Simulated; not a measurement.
## Nudged elastic band, with input and output: Al4Ga4HN8 (charge +1) (part 1 of 3)

System: Al4Ga4HN8 (defect cell, 17 atoms in the cell, total charge +1).
Method: DFT PBE, scalar-relativistic, plane waves, PAW, no spin polarisation.

The structure derives from a Materials Project entry. It belongs to a series of runs on one base structure; here: climbing-image band for the jump of H by 3.17 A.

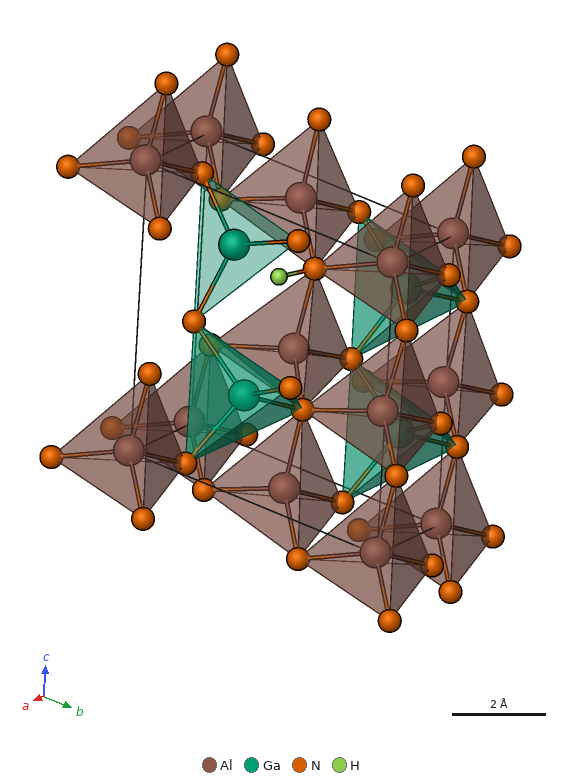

Fig. 1: The starting structure (polyhedral view of the cell of the calculation, seen slightly off an axis; polyhedra are completed across the faces of the cell). An atom can appear more than once, as a periodic image.

Summary:

| quantity | value |
| --- | --- |
| outcome | converged |
| highest image above the start | 0.966 eV |
| highest image above the end | 0.966 eV |
| electrons treated | 104 |
| hardware | 4 threads of Arm Neoverse V1, 24 GiB of memory available, shared host |
| wall time | 69 s (CPU time 3.4 min) |
| peak memory | 0.85 GiB |

Notes:

The cell is charged and computed with a neutralising background, so its energy and pressure depend on the cell and aren't those of a real crystal. The mesh needn't hold the band edges, so the true gap of this method can differ. The k-point mesh may be coarse for a cell of this size, so the results may not be converged. The order of the saddle point was not checked.

The input:
```yaml
crystal:
  lattice:
    - [1.5861104024, -2.7472238034, 5.1427755738]
    - [1.5861104024, -2.7472238034, -5.1427755738]
    - [3.1722208049, 5.4944476068, 0.0]
  atoms:
    - { symbol: Al, position: [1.0008906271, -0.0101831381, 0.4904001501] }
    - { symbol: Al, position: [0.4806318241, 0.5023058925, 0.4826313077] }
    - { symbol: Al, position: [1.0032698391, -0.0053338598, 0.0052702751] }
    - { symbol: Al, position: [0.5109301102, 0.5022972261, 0.0052566377] }
    - { symbol: Ga, position: [0.9123158495, 0.4171369967, 0.334731906] }
    - { symbol: Ga, position: [0.4179045834, 0.9227219596, 0.3347244681] }
    - { symbol: Ga, position: [0.9810220981, 0.3595159705, 0.84023563] }
    - { symbol: Ga, position: [0.4125625684, 0.9171671094, 0.8294213694] }
    - { symbol: "N", position: [0.7212554483, 0.6071479303, 0.3326459399] }
    - { symbol: "N", position: [0.2258069698, 0.1116989865, 0.332646848] }
    - { symbol: "N", position: [0.7022938674, 0.6188220268, 0.8207789528] }
    - { symbol: "N", position: [0.2176819953, 0.1166453571, 0.8340198186] }
    - { symbol: "N", position: [0.8166314152, 0.1798359752, 0.4961577992] }
    - { symbol: "N", position: [0.3050835142, 0.6908198229, 0.4955911664] }
    - { symbol: "N", position: [0.8112621264, 0.1765781009, 0.0052061642] }
    - { symbol: "N", position: [0.3289458179, 0.6942417328, 0.0051982606] }
    - { symbol: H, position: [0.7625762182, 0.4929760928, -0.2449909883] }
total_charge: 1
basis:
  ecutwfc: 420
  xc_grid: 2
kpoints:
  mp_grid: { grid: [2, 2, 2], shift: [0.5, 0.5, 0.5] }
hamiltonian:
  xc: pbe
scf:
  occupations: { method: gaussian, width: 0.02 }
output:
  forces: true
neb:
  images: 3
  f_tol: 0.05
  max_iterations: 70
  order_check: false
  final_atoms:
    - { symbol: Al, position: [0.9803254151, 0.0019994836, 0.4826313077] }
    - { symbol: Al, position: [0.5005832882, 0.489509523, 0.4904001501] }
    - { symbol: Al, position: [1.0106041349, 0.002000436, 0.0052702751] }
    - { symbol: Al, position: [0.5029594116, 0.4943265275, 0.0052566377] }
    - { symbol: Ga, position: [0.9175949094, 0.4224160565, 0.334731906] }
    - { symbol: Ga, position: [0.4120025084, 0.9168198846, 0.3347244681] }
    - { symbol: Ga, position: [0.91225426, 0.4168588011, 0.8294213694] }
    - { symbol: Ga, position: [0.4807196595, 0.8592135318, 0.84023563] }
    - { symbol: "N", position: [0.7254980096, 0.6113904916, 0.3326459399] }
    - { symbol: "N", position: [0.2209478615, 0.1068398782, 0.332646848] }
    - { symbol: "N", position: [0.7173744616, 0.6163378233, 0.8340198186] }
    - { symbol: "N", position: [0.201956926, 0.1184850853, 0.8207789528] }
    - { symbol: "N", position: [0.8047713435, 0.1905076522, 0.4955911664] }
    - { symbol: "N", position: [0.3163218241, 0.6795263841, 0.4961577992] }
    - { symbol: "N", position: [0.8286280633, 0.1939440377, 0.0052061642] }
    - { symbol: "N", position: [0.3109565278, 0.6762524427, 0.0051982606] }
    - { symbol: H, position: [1.262032919, 0.9924327935, -0.2449909883] }
```

Launch command:
```bash
dft run input.yaml --threads 4 --pin off --max-ram 10240MiB --backend cpu --events-out ev --progress --plain --runs-dir out
```

What the program printed:
```
Warning: neb: disabling space-group detection — the band's intermediate images generally break the endpoint symmetry, so no spatial operation reduces the k-mesh or symmetrises the density, except that a semilocal band can use its path's symmetry ahead of convergence; time reversal is kept, so that k and −k are solved as one point where they differ and the mesh holds both, and exact exchange and, on two spinor components, a DFT+U term hold to it where the run has them: on two components no moment then forms, and a state that bears one, which a typed moment (crystal.atoms[].spin; refused beside efield: under a hybrid functional) reaches, can lie lower, under hf by electronvolts; crystal.symmetry.detect: false (a key that needs symmetry detection or time reversal refuses this as the deck is read) with time_reversal: false beside it drops time reversal too
Engine: dft, aarch64-unknown-linux-gnu
Pseudopotentials: kind: paw
Pseudopotential: Al, paw, valence charge 3, recommended cutoff 420 eV (normal), Al.paw
Pseudopotential: Ga, paw, valence charge 13, recommended cutoff 420 eV (normal), Ga.paw
Pseudopotential: N, paw, valence charge 5, recommended cutoff 420 eV (normal), N.paw
Pseudopotential: H, paw, valence charge 1, recommended cutoff 420 eV (normal), H.paw
Functional definition: PBE
  parameter kappa = 0.804
  parameter beta = 0.06672455060314922
  exchange = pbe_x(kappa = kappa, mu = beta*pi^2/3)
  correlation = pbe_c(beta = beta)
parallel-image band execution: 3 concurrent image workers
NEB image 0
Crystal: 17 atoms, lattice volume = 179.273 Å³
Basis set: ecut = 420 eV, 3525 PW (Γ), exchange–correlation on 90×90×90 points (8 copies of the dense FFT grid, shifted against one another)
Bands: 69, of which v1, the nominal top of the filled ones, is band 52 counted from 1 (51 counted from 0)
Symmetry: 1 space group operations
k-points: 4 of 8 (time reversal used)
Non-local potential: Al, projectors of the file, l = 0: 2, l = 1: 2, l = 2: 1
Non-local potential: Ga, projectors of the file, l = 0: 2, l = 1: 2, l = 2: 3, l = 3: 1
Non-local potential: N, projectors of the file, l = 0: 2, l = 1: 2, l = 2: 1
Non-local potential: H, projectors of the file, l = 0: 2, l = 1: 1
PAW form: soft (Blöchl's): semilocal exchange-correlation on the pseudo side does not see the compensation charge
PAW one-centre angular grid: Al, 110 points (default); XC on 64 Gauss nodes
PAW one-centre angular grid: Ga, 590 points (default); XC on 64 Gauss nodes
PAW one-centre angular grid: N, 110 points (default); XC on 64 Gauss nodes
PAW one-centre angular grid: H, 110 points (default); XC on 64 Gauss nodes
Initial density: superposition of atomic densities (neutral atoms scaled as one to the charged cell's electrons: chi_scale 0, normalization atom), corrected by the library's trained network
Initial wavefunctions: pseudopotential atomic-orbital guess
Functional: x = pbe(κ = 0.804, μ = 0.2195149727645171), c = pbe(β = 0.06672455060314922)
SCF iter   1: F=—  HF=-20393.678807 eV  |F-HF|=—  |Δ(HF+E_count)|=         —  Δρ=3.15e-2  dr2=1.34e0  ethr=1.77e-3  ⟨swp⟩=6.0  Hψ=1117  notcnv=0  defer=14
preconditioner: auto → Resta (q_TF=auto, 2.492 Å⁻¹)  ε∞=4.0  [insulator: Δε(μ)=4.436 eV  Ē_g=16.342 eV  σ=0.020 eV  W_gap=1.00  n_scr=46 (ndim 8)  ℏωp=28.3 eV  f_vac=0.000  D(μ)=0.00/eV (n_scr^D=0)  ε∞_Penn≈4.0]
SCF iter   2: F=—  HF=-20393.185130 eV  |F-HF|=—  |Δ(HF+E_count)|=   4.94e-1  Δρ=9.29e-3  dr2=2.02e-1  ethr=1.29e-3  ⟨swp⟩=2.2  Hψ=533  notcnv=0  defer=41
SCF iter   3: F=—  HF=-20393.084220 eV  |F-HF|=—  |Δ(HF+E_count)|=   1.01e-1  Δρ=4.43e-3  dr2=5.24e-2  ethr=1.95e-4  ⟨swp⟩=2.2  Hψ=464  notcnv=0  defer=41
SCF iter   4: F=—  HF=-20393.070257 eV  |F-HF|=—  |Δ(HF+E_count)|=   1.40e-2  Δρ=1.67e-3  dr2=5.13e-3  ethr=5.04e-5  ⟨swp⟩=3.0  Hψ=478  notcnv=0  defer=41
SCF iter   5: F=—  HF=-20393.072188 eV  |F-HF|=—  |Δ(HF+E_count)|=   1.93e-3  Δρ=1.09e-3  dr2=1.78e-3  ethr=4.93e-6  ⟨swp⟩=2.0  Hψ=466  notcnv=0  defer=41
SCF iter   6: F=—  HF=-20393.071764 eV  |F-HF|=—  |Δ(HF+E_count)|=   4.24e-4  Δρ=1.75e-4  dr2=6.57e-5  ethr=1.71e-6  ⟨swp⟩=2.0  Hψ=434  notcnv=0  defer=41
SCF iter   7: F=—  HF=-20393.071726 eV  |F-HF|=—  |Δ(HF+E_count)|=   3.81e-5  Δρ=1.10e-4  dr2=2.16e-5  ethr=6.32e-8  ⟨swp⟩=2.2  Hψ=504  notcnv=0  defer=41
SCF iter   8: F=—  HF=-20393.071728 eV  |F-HF|=—  |Δ(HF+E_count)|=   1.94e-6  Δρ=2.64e-5  dr2=1.30e-6  ethr=2.08e-8  ⟨swp⟩=2.0  Hψ=443  notcnv=0  defer=41
SCF iter   9: F=—  HF=-20393.071728 eV  |F-HF|=—  |Δ(HF+E_count)|=   3.05e-7  Δρ=1.07e-5  dr2=1.91e-7  ethr=1.25e-9  ⟨swp⟩=2.0  Hψ=443  notcnv=0  defer=41
SCF iter  10: F=-20393.071728 eV  HF=-20393.071728 eV  |F-HF|=1.09e-8  |Δ(HF+E_count)|=  5.97e-10  Δρ=3.88e-6  dr2=2.51e-8  ethr=9.62e-11  ⟨swp⟩=4.5  Hψ=913  notcnv=0
SCF 1 converged in 10 iterations: F = -20393.071728 eV  dr2 = 2.51e-8
  greatest PAW one-centre occupation: 0.995 electrons in one spin orbital (limit 2), on the Ga atom at site 4 (counted from 0), in its partial waves of l = 2
NSCF: frozen V_eff on 4 k-points
NEB image 4
SCF iter   1: F=—  HF=-20393.678741 eV  |F-HF|=—  |Δ(HF+E_count)|=         —  Δρ=3.15e-2  dr2=1.34e0  ethr=1.77e-3  ⟨swp⟩=6.0  Hψ=1124  notcnv=0  defer=15
SCF iter   2: F=—  HF=-20393.185146 eV  |F-HF|=—  |Δ(HF+E_count)|=   4.94e-1  Δρ=9.29e-3  dr2=2.02e-1  ethr=1.29e-3  ⟨swp⟩=2.2  Hψ=532  notcnv=0  defer=41
SCF iter   3: F=—  HF=-20393.084239 eV  |F-HF|=—  |Δ(HF+E_count)|=   1.01e-1  Δρ=4.43e-3  dr2=5.25e-2  ethr=1.95e-4  ⟨swp⟩=2.2  Hψ=464  notcnv=0  defer=41
SCF iter   4: F=—  HF=-20393.070250 eV  |F-HF|=—  |Δ(HF+E_count)|=   1.40e-2  Δρ=1.67e-3  dr2=5.13e-3  ethr=5.05e-5  ⟨swp⟩=3.0  Hψ=478  notcnv=0  defer=41
SCF iter   5: F=—  HF=-20393.072188 eV  |F-HF|=—  |Δ(HF+E_count)|=   1.94e-3  Δρ=1.09e-3  dr2=1.77e-3  ethr=4.93e-6  ⟨swp⟩=2.0  Hψ=466  notcnv=0  defer=41
SCF iter   6: F=—  HF=-20393.071765 eV  |F-HF|=—  |Δ(HF+E_count)|=   4.23e-4  Δρ=1.75e-4  dr2=6.61e-5  ethr=1.71e-6  ⟨swp⟩=2.0  Hψ=434  notcnv=0  defer=41
SCF iter   7: F=—  HF=-20393.071726 eV  |F-HF|=—  |Δ(HF+E_count)|=   3.96e-5  Δρ=1.10e-4  dr2=2.16e-5  ethr=6.35e-8  ⟨swp⟩=2.2  Hψ=504  notcnv=0  defer=41
SCF iter   8: F=—  HF=-20393.071728 eV  |F-HF|=—  |Δ(HF+E_count)|=   2.04e-6  Δρ=2.64e-5  dr2=1.30e-6  ethr=2.07e-8  ⟨swp⟩=2.0  Hψ=443  notcnv=0  defer=41
SCF iter   9: F=—  HF=-20393.071728 eV  |F-HF|=—  |Δ(HF+E_count)|=   3.05e-7  Δρ=1.07e-5  dr2=1.93e-7  ethr=1.25e-9  ⟨swp⟩=2.0  Hψ=443  notcnv=0  defer=41
SCF iter  10: F=-20393.071728 eV  HF=-20393.071728 eV  |F-HF|=1.13e-8  |Δ(HF+E_count)|=   2.25e-9  Δρ=3.88e-6  dr2=2.50e-8  ethr=9.62e-11  ⟨swp⟩=4.5  Hψ=913  notcnv=0
SCF 2 converged in 10 iterations: F = -20393.071728 eV  dr2 = 2.50e-8
NSCF: frozen V_eff on 4 k-points
NEB end point (image 0): max|allowed force component| = 3.207e-3 eV/Å (the criterion of neb.relax_end_points is 1.000e-2)
NEB end point (image 4): max|allowed force component| = 3.207e-3 eV/Å (the criterion of neb.relax_end_points is 1.000e-2)
NEB image 1
SCF iter   1: F=—  HF=-20392.750326 eV  |F-HF|=—  |Δ(HF+E_count)|=         —  Δρ=3.18e-2  dr2=1.51e0  ethr=1.77e-3  ⟨swp⟩=6.5  Hψ=1106  notcnv=0  defer=11
preconditioner: auto → Resta (q_TF=auto, 2.492 Å⁻¹)  ε∞=4.0  [insulator: Δε(μ)=3.892 eV  Ē_g=16.242 eV  σ=0.020 eV  W_gap=1.00  n_scr=46 (ndim 8)  ℏωp=28.3 eV  f_vac=0.000  D(μ)=0.00/eV (n_scr^D=0)  ε∞_Penn≈4.0]
SCF iter   2: F=—  HF=-20392.209702 eV  |F-HF|=—  |Δ(HF+E_count)|=   5.41e-1  Δρ=9.69e-3  dr2=2.46e-1  ethr=1.45e-3  ⟨swp⟩=2.0  Hψ=532  notcnv=0  defer=41
SCF iter   3: F=—  HF=-20392.091483 eV  |F-HF|=—  |Δ(HF+E_count)|=   1.18e-1  Δρ=4.54e-3  dr2=6.25e-2  ethr=2.36e-4  ⟨swp⟩=2.0  Hψ=461  notcnv=0  defer=41
SCF iter   4: F=—  HF=-20392.073464 eV  |F-HF|=—  |Δ(HF+E_count)|=   1.80e-2  Δρ=1.86e-3  dr2=5.87e-3  ethr=6.01e-5  ⟨swp⟩=3.0  Hψ=485  notcnv=0  defer=41
SCF iter   5: F=—  HF=-20392.075001 eV  |F-HF|=—  |Δ(HF+E_count)|=   1.54e-3  Δρ=1.11e-3  dr2=1.89e-3  ethr=5.65e-6  ⟨swp⟩=2.0  Hψ=490  notcnv=0  defer=41
SCF iter   6: F=—  HF=-20392.074482 eV  |F-HF|=—  |Δ(HF+E_count)|=   5.19e-4  Δρ=1.97e-4  dr2=8.13e-5  ethr=1.81e-6  ⟨swp⟩=2.0  Hψ=434  notcnv=0  defer=41
SCF iter   7: F=—  HF=-20392.074433 eV  |F-HF|=—  |Δ(HF+E_count)|=   4.95e-5  Δρ=1.10e-4  dr2=2.09e-5  ethr=7.81e-8  ⟨swp⟩=2.0  Hψ=450  notcnv=0  defer=41
SCF iter   8: F=—  HF=-20392.074438 eV  |F-HF|=—  |Δ(HF+E_count)|=   5.78e-6  Δρ=2.26e-5  dr2=9.03e-7  ethr=2.01e-8  ⟨swp⟩=2.0  Hψ=441  notcnv=0  defer=41
SCF iter   9: F=—  HF=-20392.074439 eV  |F-HF|=—  |Δ(HF+E_count)|=   3.42e-7  Δρ=1.11e-5  dr2=2.21e-7  ethr=8.68e-10  ⟨swp⟩=2.0  Hψ=443  notcnv=0  defer=41
SCF iter  10: F=-20392.074439 eV  HF=-20392.074439 eV  |F-HF|=2.50e-9  |Δ(HF+E_count)|=   2.11e-8  Δρ=4.49e-6  dr2=3.54e-8  ethr=9.62e-11  ⟨swp⟩=4.0  Hψ=911  notcnv=0
SCF 3 converged in 10 iterations: F = -20392.074439 eV  dr2 = 3.54e-8
NEB image 2
SCF iter   1: F=—  HF=-20391.399172 eV  |F-HF|=—  |Δ(HF+E_count)|=         —  Δρ=3.55e-2  dr2=2.42e0  ethr=1.77e-3  ⟨swp⟩=6.2  Hψ=1107  notcnv=0  defer=5
preconditioner: auto → Resta (q_TF=auto, 2.492 Å⁻¹)  ε∞=4.1  [insulator: Δε(μ)=2.507 eV  Ē_g=16.156 eV  σ=0.020 eV  W_gap=1.00  n_scr=46 (ndim 8)  ℏωp=28.3 eV  f_vac=0.000  D(μ)=0.00/eV (n_scr^D=0)  ε∞_Penn≈4.1]
SCF iter   2: F=—  HF=-20390.663988 eV  |F-HF|=—  |Δ(HF+E_count)|=   7.35e-1  Δρ=1.32e-2  dr2=6.05e-1  ethr=1.77e-3  ⟨swp⟩=2.2  Hψ=533  notcnv=0  defer=40
SCF iter   3: F=—  HF=-20390.442196 eV  |F-HF|=—  |Δ(HF+E_count)|=   2.22e-1  Δρ=5.52e-3  dr2=1.11e-1  ethr=5.81e-4  ⟨swp⟩=2.2  Hψ=453  notcnv=0  defer=40
SCF iter   4: F=—  HF=-20390.399615 eV  |F-HF|=—  |Δ(HF+E_count)|=   4.26e-2  Δρ=2.77e-3  dr2=1.30e-2  ethr=1.07e-4  ⟨swp⟩=3.0  Hψ=544  notcnv=0  defer=40
SCF iter   5: F=—  HF=-20390.397405 eV  |F-HF|=—  |Δ(HF+E_count)|=   2.21e-3  Δρ=3.58e-4  dr2=4.62e-4  ethr=1.25e-5  ⟨swp⟩=3.0  Hψ=472  notcnv=0  defer=40
SCF iter   6: F=—  HF=-20390.397331 eV  |F-HF|=—  |Δ(HF+E_count)|=   7.39e-5  Δρ=1.49e-4  dr2=4.82e-5  ethr=4.44e-7  ⟨swp⟩=2.0  Hψ=427  notcnv=0  defer=40
SCF iter   7: F=—  HF=-20390.397354 eV  |F-HF|=—  |Δ(HF+E_count)|=   2.28e-5  Δρ=1.14e-4  dr2=1.42e-5  ethr=4.63e-8  ⟨swp⟩=2.0  Hψ=444  notcnv=0  defer=40
SCF iter   8: F=—  HF=-20390.397336 eV  |F-HF|=—  |Δ(HF+E_count)|=   1.82e-5  Δρ=2.16e-5  dr2=8.86e-7  ethr=1.37e-8  ⟨swp⟩=2.0  Hψ=444  notcnv=0  defer=40
SCF iter   9: F=-20390.397336 eV  HF=-20390.397336 eV  |F-HF|=3.87e-8  |Δ(HF+E_count)|=   3.71e-7  Δρ=5.17e-6  dr2=5.30e-8  ethr=9.62e-11  ⟨swp⟩=3.0  Hψ=1142  notcnv=0
SCF 4 converged in 9 iterations: F = -20390.397336 eV  dr2 = 5.30e-8
  greatest PAW one-centre occupation: 0.995 electrons in one spin orbital (limit 2), on the Ga atom at site 5 (counted from 0), in its partial waves of l = 2
NEB image 3
```
